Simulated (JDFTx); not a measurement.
# Y: 7 runs along one coordinate

System: Y (1 atom in the cell).
Method: Kohn-Sham DFT of a periodic cell, PBE, PseudoDojo-SR-PBE-0.5-standard, no spin polarisation (JDFTx 1.7.0 (patched build)).

The 7 runs differ only in the geometry, by an even scaling of the cell at fixed fractional positions. The structure derives from a Materials Project entry.

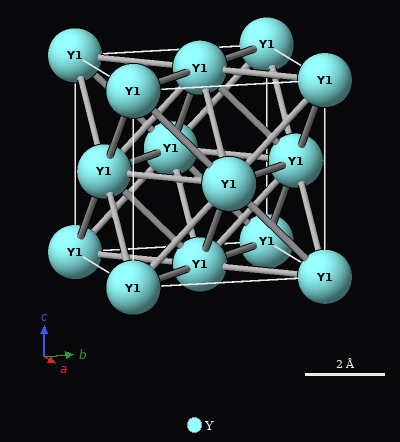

Figure 1. The structure of run 4 (ball-and-stick view of the cell 4 times as large as that of the calculation, set on its symmetry axes, seen slightly off an axis; atoms are numbered from 1 in the order of the input).

## Input of run 4
```
lattice \
    0.0000000000     4.8225641782     4.8225641782 \
    4.8225641782     0.0000000000     4.8225641782 \
    4.8225641782     4.8225641782     0.0000000000
coords-type Lattice
ion Y      0.0000000000     0.0000000000     0.0000000000 1

ion-species pseudo/Y.upf
elec-cutoff 36
elec-ex-corr gga-PBE
kpoint-folding 9 9 9
elec-smearing Fermi 0.0018374661
elec-n-bands 11
electronic-SCF nIterations 100 energyDiffThreshold 1e-08
electronic-minimize nIterations 30 energyDiffThreshold 1e-7
forces-output-coords Cartesian

dump-name run.$VAR
dump End Ecomponents EigStats BandEigs Kpoints Forces Stress
```

Command:
```bash
jdftx -c 1 -i Y.in -o Y.out
```

Lattice vectors (Å) and fractional positions of run 4:
```
   0.000000    2.551991    2.551991
   2.551991    0.000000    2.551991
   2.551991    2.551991    0.000000
Y   0.000000  0.000000  0.000000
```

Run 3 differs from it as follows:
```diff
-    0.0000000000     4.8225641782     4.8225641782 \
-    4.8225641782     0.0000000000     4.8225641782 \
-    4.8225641782     4.8225641782     0.0000000000
+    0.0000000000     4.7901970003     4.7901970003 \
+    4.7901970003     0.0000000000     4.7901970003 \
+    4.7901970003     4.7901970003     0.0000000000
```

## Results, with one run withheld

| run | volume per atom (Å³) | free energy per atom, from the lowest run given (meV) | pressure (GPa) |
| --- | --- | --- | --- |
| 1 | 31.246 | 5.12 | 1.67 |
| 2 | 31.911 | 0.00 | 0.75 |
| 3 | 32.576 | ? | ? |
| 4 | 33.240 | 0.23 | −0.82 |
| 5 | 33.905 | 5.04 | −1.54 |
| 6 | 34.570 | 12.65 | −2.18 |
| 7 | 35.235 | 22.84 | −2.78 |

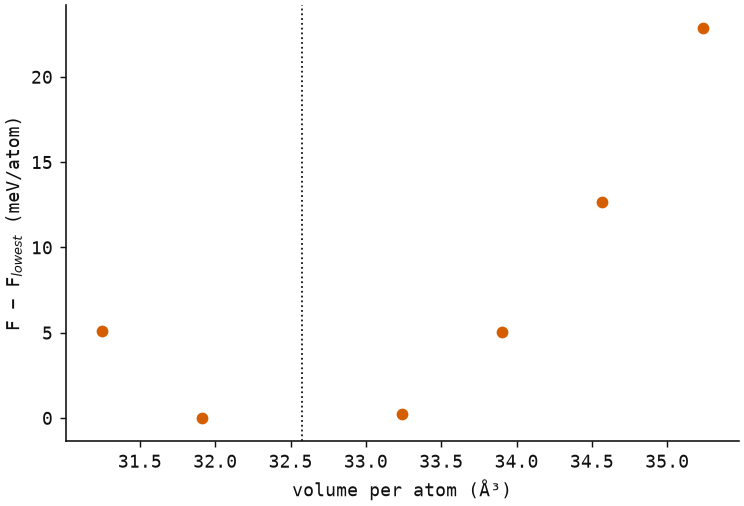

Figure 2. Free energy per atom of the runs given; the dotted line marks run 3.

Estimate the energy of run 3 from the others.

A cubic polynomial in V^(−2/3) (the Birch–Murnaghan form), fitted to the 6 runs given, misses them by under 0.01 meV per atom. With x = V^(−2/3) − 0.09661 Å⁻², it reads F = 0.55327 − 2806.8 x + 9.485e+05 x² − 4.5663e+06 x³ (meV per atom). At run 3 it gives −1.53 meV per atom, and the run itself gives −1.53. The slope of the fit gives a pressure −dF/dV of −0.04 GPa there, and the run prints −0.06 GPa. The fit has its minimum at 32.543 Å³ per atom, where V d²F/dV² gives 39.1 GPa: the bulk modulus at this level, since symmetry fixes the shape and the positions.

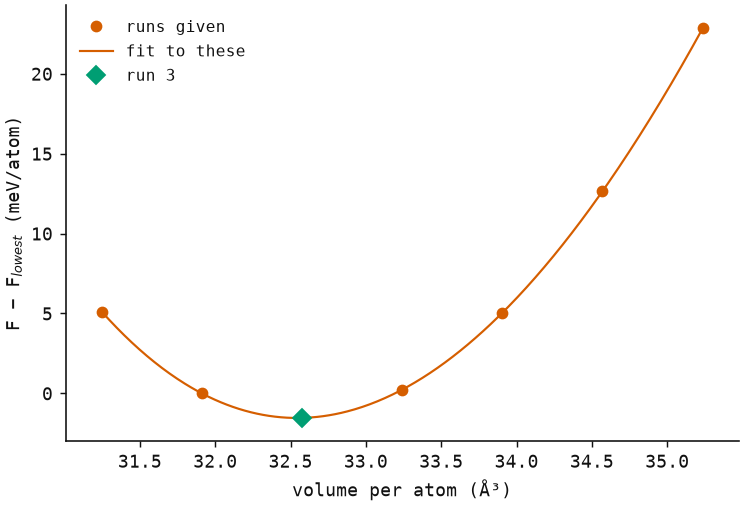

Figure 3. The fit and the withheld run.

## Some lines of the output (run 3)
```
[...]
unit cell volume = 219.832
     Etot =      -38.5498428104406656
        F =      -38.5503529765766402
	HOMO-LUMO gap: +0.001223
	Optical gap  : +0.029431 at state 34 ( [ +0.222222 +0.444444 -0.333333 ] spin 0 )
```

Time and hardware: 7 timed runs behind this (PBE equation of state) took 24 to 27 s of wall time each (median 25 s), on one thread of Arm Neoverse V2. The hosts were shared with other jobs.
